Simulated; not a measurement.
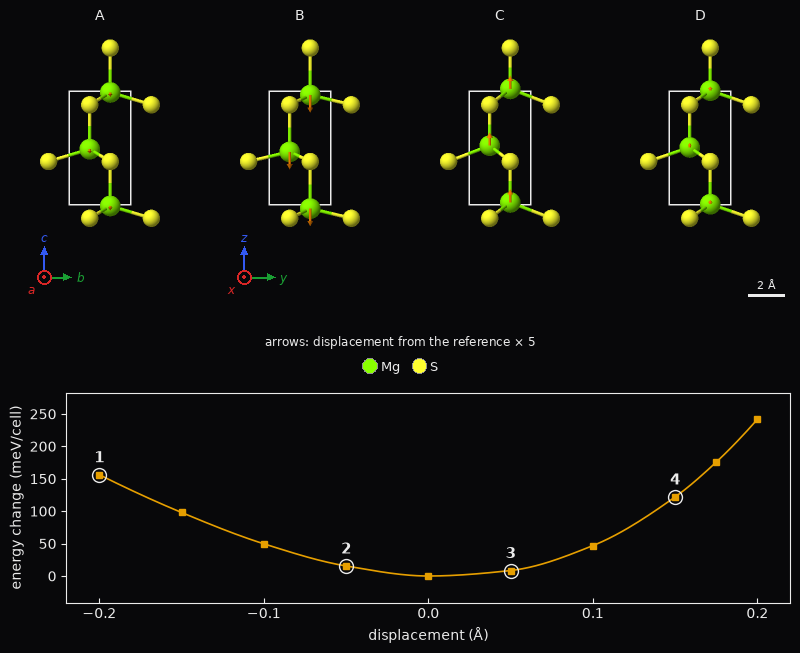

Energy scan for a crystal of MgS (P6_3mc), in which the whole Mg sublattice is shifted rigidly, along Cartesian [0 0 1], all else fixed. The frames are shuffled; the numbered points of the plot belong to them. A ball-and-stick model of the cell of the calculation, repeated 2 × 1 × 1 with one cell outlined, seen along the a axis. Orange arrows: displacements from the reference.

All numbers below come from an electronic-structure code, DFT PBEsol, scalar-relativistic, plane waves, PAW. Settings: plane-wave cutoff 420 eV; k-point mesh 6 × 6 × 4; occupations gaussian; smearing width 0.05 eV; no spin polarisation. Energies (free energies at the smearing named) are counted from the cell as listed in its source, which wasn't relaxed.

Question: Match the frames to the points.

Answer: Point 1 is frame B (the displacement −0.20 Å, 156.3 meV/cell); 2 is frame A (the displacement −0.05 Å, 15.5 meV/cell); 3 is frame D (the displacement 0.05 Å, 8.5 meV/cell); 4 is frame C (the displacement 0.15 Å, 121.9 meV/cell). The lowest computed point lies at the displacement 0.00 Å (0.0 meV/cell). The end points stand at 156.3 meV/cell (−0.20 Å) and 241.6 meV/cell (0.20 Å). A fit over the points gives a curvature at zero of about 9.7 eV/Å² per cell. The well is lopsided: at ±0.200 Å the energy is 1.5 times higher on the positive side. At the highest point the shortest interatomic distance is 2.27 Å, against 2.45 Å in the reference. The distortion keeps the space group P6_3mc.

Time and hardware: 10 of the runs behind this (PBEsol single point; inputs of 4 atoms) took 3.9 to 4.3 s of wall time each (median 4 s), on one thread (processor not recorded). Launch command: `dft run input.yaml --threads 1 --pin off --max-ram 1228MiB --backend cpu --events-out ev --progress --plain --runs-dir out`. The program was a development build.
